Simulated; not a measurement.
# Calculations on W₁₅S₂₈

## 1. Relaxation

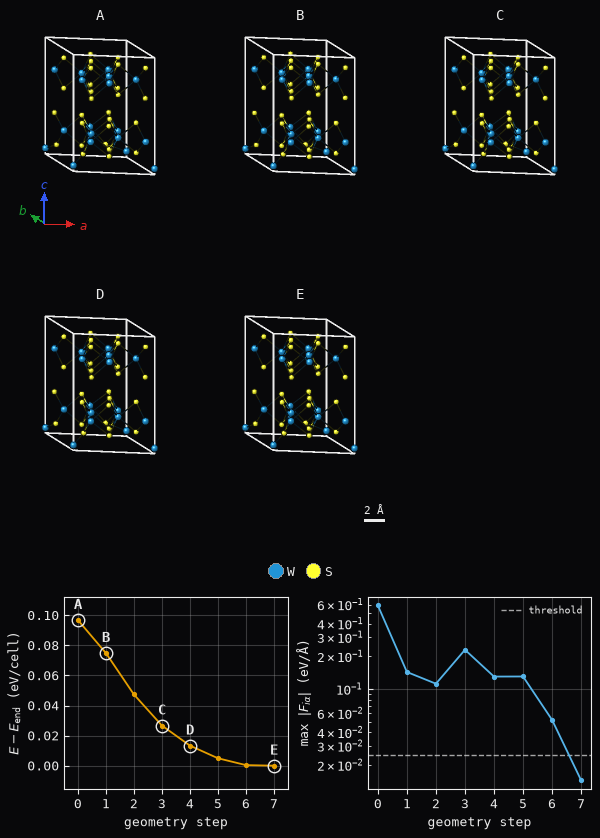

Frames of a relaxation of a defect cell of composition W15S28 (cell charge +1), marked on the history of the run. A ball-and-stick model of the cell of the calculation, seen slightly off an axis.

Case: W interstitial, charge +1, atoms relaxed at the host's cell.

These are results of an electronic-structure code, DFT PBE+D3(BJ), scalar-relativistic, plane waves, PAW, not measurements. (plane-wave cutoff 420 eV; k-point mesh 2 × 2 × 2; occupations gaussian; smearing width 0.01 eV; collinear spin; atoms relaxed in a fixed cell; force threshold 0.025 eV/Å; at most 45 steps)

> Describe the path.

Over 7 geometry steps the energy falls by 96.8 meV per cell of the calculation. The largest force component goes from 0.59 to 0.014 eV/Å. The largest moves, 0.13 Å, are those of S atoms. By element the largest moves are S 0.13 Å, W 0.06 Å. The cell stays as it was. Among the contacts that change: S–W 2.622 → 2.509 Å, S–W 2.531 → 2.600 Å, S–W 2.685 → 2.633 Å, W–W 3.006 → 3.034 Å. Bond angles that change, for instance: S–W–S 135.3° → 139.1°, S–W–S 144.6° → 141.1°, S–W–S 138.2° → 134.9°. Cost: 7.6 min on 4 threads of Intel(R) Xeon(R) Platinum 8259CL CPU @ 2.50GHz (Skylake/Cascade Lake) (shared host), peak memory 3.6 GiB. From step 0 to 1: a W atom moves most (0.06 Å), energy −21.9 meV per cell of the calculation. From step 1 to 3: S atoms move most (0.07 Å), energy −48.2 meV per cell of the calculation. From step 3 to 4: energy −13.3 meV per cell of the calculation. From step 4 to 7: S atoms move most (0.05 Å), energy −13.3 meV per cell of the calculation.

```json
{"step": "0", "E − E(0), meV/atom": "0.00", "largest force component, eV/Å": "0.5890"}
{"step": "1", "E − E(0), meV/atom": "-0.51", "largest force component, eV/Å": "0.1438"}
{"step": "2", "E − E(0), meV/atom": "-1.15", "largest force component, eV/Å": "0.1121"}
{"step": "3", "E − E(0), meV/atom": "-1.63", "largest force component, eV/Å": "0.2302"}
{"step": "4", "E − E(0), meV/atom": "-1.94", "largest force component, eV/Å": "0.1305"}
{"step": "5", "E − E(0), meV/atom": "-2.14", "largest force component, eV/Å": "0.1307"}
{"step": "6", "E − E(0), meV/atom": "-2.24", "largest force component, eV/Å": "0.0521"}
{"step": "7", "E − E(0), meV/atom": "-2.25", "largest force component, eV/Å": "0.0145"}
```

Limits of the set-up: the k-point mesh may be coarse for a cell with partly filled bands; the periodic images lie only 8.3 Å apart, so the values are limited by the cell's size; the cell is charged, on a uniform background, and energies carry no finite-size correction.

## 2. Relaxation

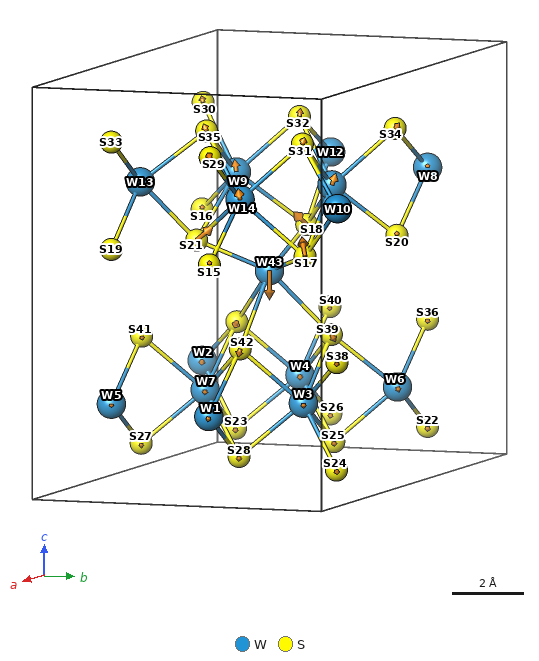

A relaxation of a defect cell of composition W$_{15}$S$_{28}$ (cell charge +3). The starting structure is drawn; orange arrows show the displacements, magnified 2 times.

Style: ball-and-stick. Shown: the cell of the calculation (origin shifted), from a free direction.

Case: W interstitial, charge +3, atoms relaxed at the host's cell.

Level of theory: DFT PBE+D3(BJ), scalar-relativistic, plane waves, PAW. Settings: plane-wave cutoff 420 eV; k-point mesh 2 × 2 × 2; occupations gaussian; smearing width 0.01 eV; collinear spin; atoms relaxed in a fixed cell; force threshold 0.025 eV/Å; at most 45 steps.

**What happened in the run?**

Over 6 accepted moves (7 points after the start) the energy falls by 1.011 eV per cell of the calculation. The largest force component goes from 0.87 to 0.013 eV/Å. 1 step only repeated the SCF at the same geometry. A W atom moves most: 0.44 Å along −c. By element the largest moves are W 0.44 Å, S 0.35 Å. The cell doesn't change. Near-neighbour distances that change, for instance: W–W 3.077 → 3.637 Å, S–W 2.590 → 2.412 Å, S–W 2.259 → 2.413 Å, W–W 3.085 → 3.189 Å. Among the angles between lasting bonds that change: S–W–S 156.1° → 179.9°, W–S–W 155.5° → 179.0°, S–W–S 105.4° → 82.2°. Cost: 6.7 min on 4 threads of Intel(R) Xeon(R) Platinum 8259CL CPU @ 2.50GHz (Skylake/Cascade Lake), on a shared host, peak memory 3.6 GiB.

Limits of the set-up: the periodic images lie only 8.3 Å apart, so the values are limited by the cell's size; the cell is charged, on a uniform background, and energies carry no finite-size correction.

## 3. Defect

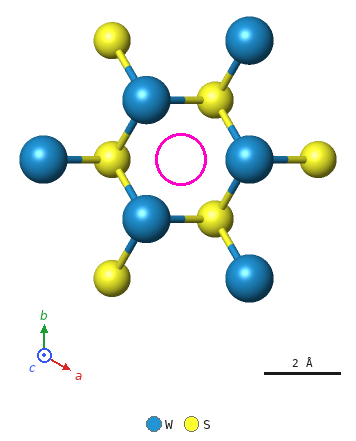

Perfect WS2. Style: ball-and-stick. Shown: the atoms within 4.6 Å of one point, in a slice 4.2 Å thick across the line of sight, along the c axis.

The calculation used DFT PBE+D3(BJ), scalar-relativistic, plane waves, PAW. Set-up: plane-wave cutoff 420 eV; k-point mesh 2 × 2 × 2; occupations gaussian; smearing width 0.01 eV; no spin polarisation. The cell is small and the k-mesh coarse, so the numbers are rough. The axes drawn are those of the host's conventional cell.

An extra tungsten atom is put between the host's atoms (an interstitial) at the ringed place, in charge state 0. The supercell has 42 sites, and the atoms are relaxed at the host's cell.

How do the neighbours respond?

The W atom starts at a place that has, in the undisturbed host, about 3 W at 1.95 Å, 3 S at 2.02 Å around it and ends with 3 S at 2.23 Å. Of the host's atoms, a sulfur atom moves furthest from its site, by 0.32 Å. The W atom itself moves about 1.77 Å from where it was put, the exact value depending on how a shift of the host is counted. Relaxing the atoms from the host's sites lowers the energy by 23.89 eV. At a tolerance of 0.02 Å the relaxed supercell has space group P3.

The relaxed defect, seen from the same direction:

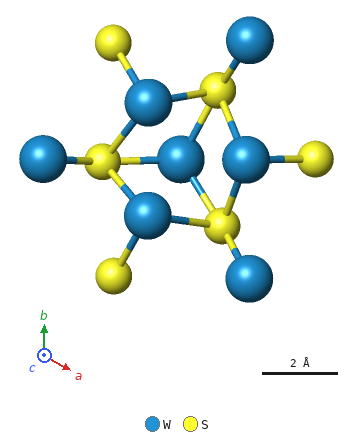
